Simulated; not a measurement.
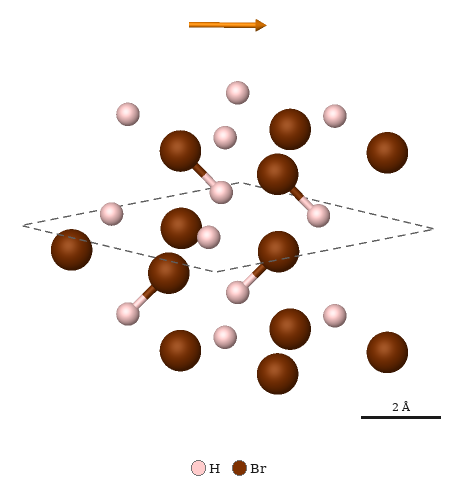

A crystal of HBr (Cmc2_1): the crystal above a cut along the (0 0 −1) plane of the conventional cell (between a plane of Br below and one of H above, 1.53 Å apart) is slid rigidly by fractions of an in-plane lattice vector 5.31 Å long (a generalised stacking fault). One cut stands in each cell, which starts 10.4 Å high; nothing is relaxed, and the dashed outline marks the cut, the arrow on top the direction of slip. The picture shows the perfect crystal around the cut (dashed). The picture is a ball-and-stick view of the layers on both sides of the cut, seen from the side, nearly along the cut plane.

Theory: DFT PBEsol, scalar-relativistic, plane waves, PAW. Settings: plane-wave cutoff 420 eV; k-point mesh 6 × 6 × 3; occupations gaussian; smearing width 0.05 eV; no spin polarisation. Energies (free energies at the smearing named) are counted from the relaxed crystal.

```xyz
8
Lattice="-3.2980 2.6544 0.0000 -3.2980 -2.6544 0.0000 0.0000 0.0000 10.3921" Properties=species:S:1:pos:R:3 pbc="T T T"
H    -3.2980   -2.4440    4.1956
H    -3.2980   -2.4440    9.3916
H    -3.2980    2.4440    1.5975
H    -3.2980    2.4440    6.7936
Br   -3.2980   -1.3964    0.0704
Br   -3.2980   -1.3964    5.2665
Br   -3.2980    1.3964    2.6684
Br   -3.2980    1.3964    7.8645
```

Question: Predict the energy profile (the slip: 0.00, 0.10, 0.20, 0.30, 0.40, 0.50, 0.60, 0.70, 0.80, 0.90, 1.00).

Answer:
```csv
slip (fraction of the lattice vector),γ (mJ/m²)
0.00,0
0.10,198
0.20,946
0.30,1825
0.40,1998
0.50,1548
0.60,998
0.70,551
0.80,264
0.90,88
1.00,0
```

Points that are alike by symmetry were computed once.

The curve starts and ends at zero, since a full lattice vector restores the crystal. Its highest computed point is 1998 mJ/m² at slip 0.40, which the unstable stacking-fault energy of this rigid path equals or slightly exceeds. No local minimum shows among the points, so there is no metastable fault on this line. The path isn't symmetric about half-way. Relaxation across the fault would lower the values.

As a plot (hollow markers are points alike by symmetry):

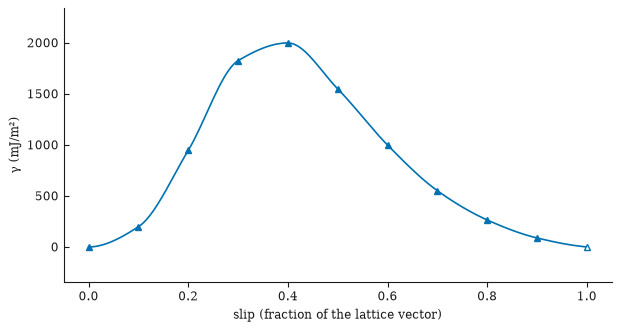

Timing: 10 of the runs behind this (PBEsol single point; inputs of 8 atoms) took 1.5 to 2.5 s of wall time each (median 2.1 s), on 2 threads of AMD EPYC 9R45 (Zen 5). Launch command: `dft run input.yaml --threads 2 --pin off --max-ram 5120MiB --backend cpu --events-out ev --progress --plain --runs-dir out`. The hosts were shared with other jobs. The program was a development build.
